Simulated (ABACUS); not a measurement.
GaN: single-point calculation at one volume of an equation of state (part 1 of 2)

- system: GaN (F-43m, 2 atoms in the cell)
- method: Kohn-Sham DFT of a periodic cell, PBE, PseudoDojo NC SR 0.4.1 PBE standard, no spin polarisation (ABACUS 3.10.1)

The structure derives from a Materials Project entry. It belongs to a series of runs on one base structure; here: volume scaled by 0.98.

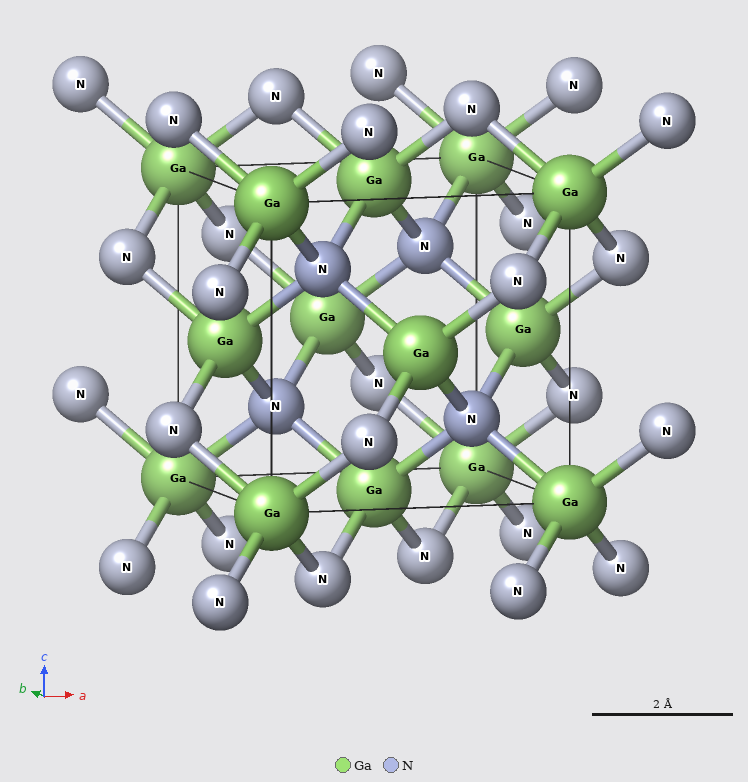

The structure (ball-and-stick view of the cell 4 times as large as that of the calculation, set on its symmetry axes, seen slightly off an axis; neighbours outside the cell are drawn fainter).

## Summary

```json
{"quantity": "outcome", "value": "converged"}
{"quantity": "space group (tolerance 0.01 Å)", "value": "F-43m (216)"}
{"quantity": "electrons treated", "value": "18"}
{"quantity": "free energy", "value": "−2364.1030 eV"}
{"quantity": "Fermi energy", "value": "11.870 eV"}
{"quantity": "gap on the k-point mesh", "value": "1.89 eV"}
{"quantity": "pressure", "value": "9.32 GPa"}
{"quantity": "largest force (length of the vector)", "value": "under 0.001 eV/Å"}
{"quantity": "hardware", "value": "4 threads of Intel Xeon (Sapphire Rapids), 16 GiB of memory available, shared host"}
```

The cell is under a pressure of 9.3 GPa at this level, so it is not at its volume of zero pressure.

## Input file
```
INPUT_PARAMETERS
suffix              GaN
calculation         scf
basis_type          pw
pseudo_dir          ./
symmetry            1
dft_functional      pbe
ecutwfc             84
pseudo_rcut         10
nspin               1
nbands              13
ks_solver           dav
smearing_method     fd
smearing_sigma      0.00367493
scf_thr             1e-08
scf_nmax            100
mixing_type         broyden
mixing_beta         0.7
cal_force           1
cal_stress          1
kpar                4
```

## File STRU
```
ATOMIC_SPECIES
Ga 69.7230 Ga.upf
N 14.0070 N.upf

LATTICE_CONSTANT
1.8897261246

LATTICE_VECTORS
0.0000000000 2.2383759866 2.2383759866
2.2383759866 0.0000000000 2.2383759866
2.2383759866 2.2383759866 0.0000000000

ATOMIC_POSITIONS
Direct

Ga
0.0
1
0.0000000000 0.0000000000 0.0000000000 1 1 1

N
0.0
1
0.2500000000 0.2500000000 0.2500000000 1 1 1
```

## File KPT
```
K_POINTS
0
Gamma
10 10 10 0 0 0
```

Run as:
```bash
OMP_NUM_THREADS=1 mpirun -np 4 abacus > log
```

## The program's output
```
ABACUS v3.10.1

               Atomic-orbital Based Ab-initio Computation at UStc

 ------------------------------------------------------------------------------------

 READING GENERAL INFORMATION
                           global_out_dir = OUT.GaN/
                           global_in_card = INPUT
                               pseudo_dir = ./
                              orbital_dir =
                                    DSIZE = 4
                                    GSIZE = 1

 READING UNITCELL INFORMATION
                                    ntype = 2
                  lattice constant (Bohr) = 1.88973
              lattice constant (Angstrom) = 1

 READING ATOM TYPE 1
                               atom label = Ga
                      L=0, number of zeta = 1
                      L=1, number of zeta = 1
                      L=2, number of zeta = 1
             number of atom for this type = 1

 READING ATOM TYPE 2
                               atom label = N
                      L=0, number of zeta = 1
                      L=1, number of zeta = 1
                      L=2, number of zeta = 1
             number of atom for this type = 1

                        TOTAL ATOM NUMBER = 2
DIRECT COORDINATES
    atom                   x                   y                   z     mag                  vx                  vy                  vz
taud_Ga1            0.0000000000        0.0000000000        0.0000000000  0.0000        0.0000000000        0.0000000000        0.0000000000
taud_N1            0.2500000000        0.2500000000        0.2500000000  0.0000        0.0000000000        0.0000000000        0.0000000000

                          Volume (Bohr^3) = 151.365
                             Volume (A^3) = 22.43

 Lattice vectors: (Cartesian coordinate: in unit of a_0)
                   +0            +2.23838            +2.23838
             +2.23838                  +0            +2.23838
             +2.23838            +2.23838                  +0
 Reciprocal vectors: (Cartesian coordinate: in unit of 2 pi/a_0)
            -0.223376           +0.223376           +0.223376
            +0.223376           -0.223376           +0.223376
            +0.223376           +0.223376           -0.223376
 The esolver type has been set to : ksdft_pw

                PAO radial cut off (Bohr) = 10

 Read in pseudopotential file is Ga.upf
                     pseudopotential type = NC
          exchange-correlation functional = PBE
                 nonlocal core correction = 1
                        valence electrons = 13
                                     lmax = 2
                           number of zeta = 3
                     number of projectors = 6
                           L of projector = 0
                           L of projector = 0
                           L of projector = 1
                           L of projector = 1
                           L of projector = 2
                           L of projector = 2
                PAO radial cut off (Bohr) = 10

 Read in pseudopotential file is N.upf
                     pseudopotential type = NC
          exchange-correlation functional = PBE
                 nonlocal core correction = 1
                        valence electrons = 5
                                     lmax = 1
                           number of zeta = 2
                     number of projectors = 4
                           L of projector = 0
                           L of projector = 0
                           L of projector = 1
                           L of projector = 1
     initial pseudo atomic orbital number = 13

 SETUP THE ELECTRONS NUMBER
            electron number of element Ga = 13
      total electron number of element Ga = 13
             electron number of element N = 5
       total electron number of element N = 5
            AUTOSET number of electrons:  = 18
                           occupied bands = 9
                                   NBANDS = 13
                                   NLOCAL = 18

%%%%%%%%%%%%%%%%%%%%%%%%%%%%%%%%%%%%%%%%%%%%%%%%%%%%%%%%%%%%%%%%%%%%%%%%%%%%%%%%%%%%%%%%%%%%%%%%%%%%%%%%%%
 Warning: the number of valence electrons in pseudopotential > 3 for Ga: [Ar] 3d10 4s2 4p1
 Pseudopotentials with additional electrons can yield (more) accurate outcomes, but may be less efficient.
 If you're confident that your chosen pseudopotential is appropriate, you can safely ignore this warning.
%%%%%%%%%%%%%%%%%%%%%%%%%%%%%%%%%%%%%%%%%%%%%%%%%%%%%%%%%%%%%%%%%%%%%%%%%%%%%%%%%%%%%%%%%%%%%%%%%%%%%%%%%%

 SETUP THE PLANE WAVE BASIS
 energy cutoff for charge/potential (unit:Ry) = 336
            fft grid for charge/potential = [ 36, 36, 36 ]
                        fft grid division = [ 1, 1, 1 ]
        big fft grid for charge/potential = [ 36, 36, 36 ]
                                     nbxx = 46656
                                     nrxx = 46656

 SETUP PLANE WAVES FOR CHARGE/POTENTIAL
                    number of plane waves = 15665
                         number of sticks = 835

 PARALLEL PW FOR CHARGE/POTENTIAL
     PROC   COLUMNS(POT)             PW
        1            835          15665
 --------------- sum -------------------
        1            835          15665
                            number of |g| = 205
                                  max |g| = 30.3373
                                  min |g| = 0

----------- Double Check Mixing Parameters Begin ------------
mixing_type: broyden
mixing_beta: 0.7
mixing_gg0: 1
mixing_gg0_min: 0.1
mixing_ndim: 8
----------- Double Check Mixing Parameters End ------------

 LATTICE VECTORS: (CARTESIAN COORDINATE: IN UNIT OF A0)
                   +0            +2.23838            +2.23838
             +2.23838                  +0            +2.23838
             +2.23838            +2.23838                  +0
                       right hand lattice = 1
                                   NORM_A = 3.16554
                                   NORM_B = 3.16554
                                   NORM_C = 3.16554
                           ALPHA (DEGREE) = 60
                           BETA  (DEGREE) = 60
                           GAMMA (DEGREE) = 60

 The lattice vectors have been changed (STRU_SIMPLE.cif)

(for optimal symmetric configuration:)
                             BRAVAIS TYPE = 3
                     BRAVAIS LATTICE NAME = 03. Cubic F (face-centered)
                                    ibrav = 3
                                    IBRAV = 3
                                  BRAVAIS = FACE CENTERED CUBIC
                       LATTICE CONSTANT A = 4.47675
Original cell was already a primitive cell.
                        ROTATION MATRICES = 48
              PURE POINT GROUP OPERATIONS = 24
                   SPACE GROUP OPERATIONS = 24
                                       C2 = 3
                                       C3 = 8
                                       C4 = 0
                                       C6 = 0
                                       S1 = 6
                                       S3 = 0
                                       S4 = 6
                                       S6 = 0
                              POINT GROUP = T_d
                                       C2 = 3
                                       C3 = 8
                                       C4 = 0
                                       C6 = 0
                                       S1 = 6
                                       S3 = 0
                                       S4 = 6
                                       S6 = 0
               POINT GROUP IN SPACE GROUP = T_d

 SETUP K-POINTS
                                    nspin = 1
                   Input type of k points = Monkhorst-Pack(Gamma)
                                   nkstot = 1000
                       right hand lattice = 1
(for reciprocal lattice: )
                             BRAVAIS TYPE = 2
                     BRAVAIS LATTICE NAME = 02. Cubic I (body-centered)
                                    ibrav = 2
                       right hand lattice = 1
(for k-lattice: )
                             BRAVAIS TYPE = 2
                     BRAVAIS LATTICE NAME = 02. Cubic I (body-centered)
                                    ibrav = 2
                       right hand lattice = 1
                        ROTATION MATRICES = 48
                               nkstot_ibz = 47
K-POINTS REDUCTION ACCORDING TO SYMMETRY
     IBZ    DIRECT_X    DIRECT_Y    DIRECT_Z  WEIGHT  ibz2bz
       1  0.00000000  0.00000000  0.00000000  0.0010       0
       2  0.10000000  0.10000000  0.10000000  0.0080       1
       3  0.20000000  0.20000000  0.20000000  0.0080       2
       4  0.30000000  0.30000000  0.30000000  0.0080       3
       5  0.40000000  0.40000000  0.40000000  0.0080       4
       6  0.50000000  0.50000000  0.50000000  0.0040       5
       7  0.10000000  0.10000000  0.00000000  0.0060      11
       8  0.20000000  0.20000000  0.10000000  0.0240      12
       9  0.30000000  0.30000000  0.20000000  0.0240      13
      10  0.40000000  0.40000000  0.30000000  0.0240      14
      11  0.50000000  0.50000000  0.40000000  0.0240      15
      12  0.50000000  0.40000000  0.40000000  0.0240      16
      13  0.40000000  0.30000000  0.30000000  0.0240      17
      14  0.30000000  0.20000000  0.20000000  0.0240      18
      15  0.10000000  0.10000000  0.20000000  0.0120      19
      16  0.20000000  0.20000000  0.00000000  0.0060      22
      17  0.30000000  0.30000000  0.10000000  0.0240      23
      18  0.40000000  0.40000000  0.20000000  0.0240      24
      19  0.50000000  0.50000000  0.30000000  0.0240      25
      20 -0.40000000  0.40000000  0.40000000  0.0240      26
      21  0.50000000  0.30000000  0.30000000  0.0240      27
      22  0.40000000  0.20000000  0.20000000  0.0120      28
      23  0.30000000  0.30000000  0.00000000  0.0060      33
      24  0.40000000  0.40000000  0.10000000  0.0240      34
      25  0.50000000  0.50000000  0.20000000  0.0240      35
      26 -0.30000000  0.40000000  0.40000000  0.0240      36
      27 -0.40000000  0.30000000  0.30000000  0.0120      37
      28  0.40000000  0.40000000  0.00000000  0.0060      44
      29  0.50000000  0.50000000  0.10000000  0.0240      45
      30 -0.20000000  0.40000000  0.40000000  0.0120      46
[... 17 further k points ...]

                               nkstot now = 47
[... K-POINTS DIRECT COORDINATES: 47 rows ...]

           k-point number in this process = 12
       minimum distributed K point number = 11
[... stars of the k points ...]

[... K-POINTS CARTESIAN COORDINATES: 12 rows ...]

[... K-POINTS DIRECT COORDINATES: 12 rows ...]

 SETUP PLANE WAVES FOR WAVE FUNCTIONS
     energy cutoff for wavefunc (unit:Ry) = 84
              fft grid for wave functions = [ 36, 36, 36 ]
                    number of plane waves = 2421
                         number of sticks = 241

 PARALLEL PW FOR WAVE FUNCTIONS
     PROC   COLUMNS(POT)             PW
        1            241           2421
 --------------- sum -------------------
        1            241           2421

 SETUP NONLOCAL PSEUDOPOTENTIALS IN PLANE WAVE BASIS
 Ga non-local projectors:
 projector 1 L=0
 projector 2 L=0
 projector 3 L=1
 projector 4 L=1
 projector 5 L=2
 projector 6 L=2
 N non-local projectors:
 projector 1 L=0
 projector 2 L=0
 projector 3 L=1
 projector 4 L=1
      TOTAL NUMBER OF NONLOCAL PROJECTORS = 26

 Init Non-Local PseudoPotential table :
 Init Non-Local-Pseudopotential done.

                                     npwx = 1989
```
